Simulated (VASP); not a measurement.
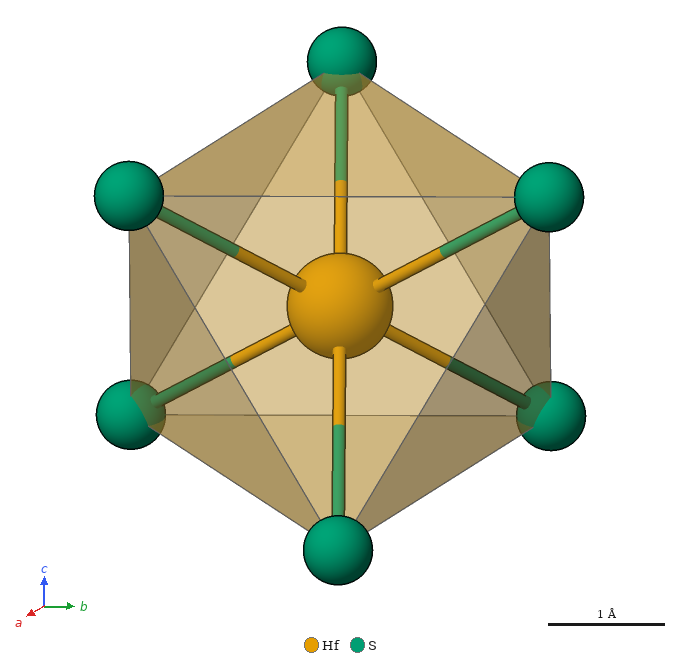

Coordination of Hf in HfS2 (P-3m1). Continuous shape measures are computed against ideal polyhedra (0 is ideal; above about 3 the distortion is strong). Source: coordinates from a relaxation with VASP, VASP Kohn-Sham DFT of a periodic cell, PW91, VASP PAW PBE potentials, recommended.

**What geometry does the central atom have?**

HfS6: an essentially ideal octahedron (coordination number 6, S = 0.02; next best trigonal prism, S = 16.6).

**Does the central atom sit at the centroid of its ligands?**

Yes, to within 0.01 Å; the site symmetry is -3m.

**How long are the bonds?**

6 × Hf–S 2.55 Å. The next neighbour, not counted, lies at 3.65 Å.

Timing: the PW91 cell relaxation behind this (3 atoms in its input) needed 5 min on one MPI rank of AMD EPYC 9R45 (Zen 5). Launch command: `mpirun -np 1 vasp_std > vasp.out`. The host was shared, so the time is rough.
